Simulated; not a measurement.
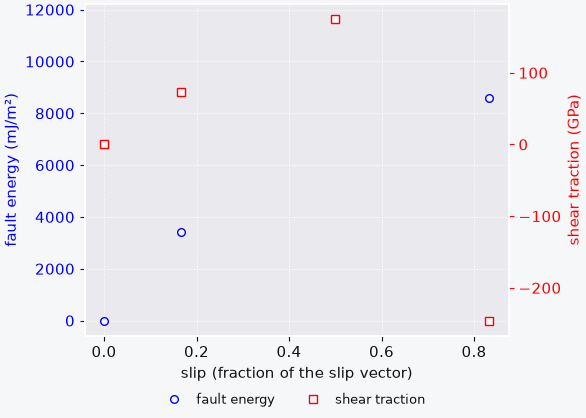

The figure shows the fault energy and shear traction against slip for AlNi₂, space group P-3m1 (No. 164).

The given structure:
```yaml
crystal:
  lattice:
    - [-4.02426, 0.00000, 0.00000]
    - [-2.01213, -3.48511, 0.00000]
    - [0.00000, 0.00000, 9.94163]
  atoms:
    - { symbol: Al, position: [0.33333, 0.33333, 0.64488] }
    - { symbol: Al, position: [0.33333, 0.33333, 0.14488] }
    - { symbol: Al, position: [0.66667, 0.66667, 0.95172] }
    - { symbol: Al, position: [0.66667, 0.66667, 0.45172] }
    - { symbol: Ni, position: [0.33333, 0.33333, 0.89283] }
    - { symbol: Ni, position: [0.33333, 0.33333, 0.39283] }
    - { symbol: Ni, position: [0.66667, 0.66667, 0.70377] }
    - { symbol: Ni, position: [0.66667, 0.66667, 0.20377] }
    - { symbol: Ni, position: [0.00000, 0.00000, 0.79830] }
    - { symbol: Ni, position: [0.00000, 0.00000, 0.29830] }
    - { symbol: Ni, position: [0.00000, 0.00000, 0.54830] }
    - { symbol: Ni, position: [0.00000, 0.00000, 0.04830] }
```

Calculation: rigid slide of a crystal across a plane by tilting cell vector c, one fault a cell, unrelaxed, by plane-wave density functional theory with PAW datasets, free energies less that of the undisturbed cell; scalar-relativistic. Level: PBE, no spin polarisation.

- wave cutoff: 420 eV
- k mesh: 13×13×5
- occupations: Gaussian
- smearing width: 0.15 eV
- k shift: (0, 0, 0) (mesh steps)
- start: relaxed
- height of the cut: 0 (fraction of cell vector c)
- slip vector: (1, 1) (multiples of cell vectors a and b)

The point at slip 0.3333 is left out of the plot. What does the calculation give there?

```csv
slip (fraction of the slip vector),fault energy (mJ/m²),shear traction (GPa)
0.3333,12443.7,0
```

Caveats: atoms far too close at some points of the scan; no spin polarisation, a magnetic state may lie lower.

Cost: 5 of the runs behind this (PBE single point; inputs of 12 atoms) took 21 to 75 s of wall time each (median 71 s), on 2 threads of Intel Xeon 6985P-C (Granite Rapids). Launch command: `dft run input.yaml --threads 2 --pin off --max-ram 5120MiB --backend cpu --events-out ev --progress --plain --runs-dir out`. The hosts were shared, and the program was a development build.
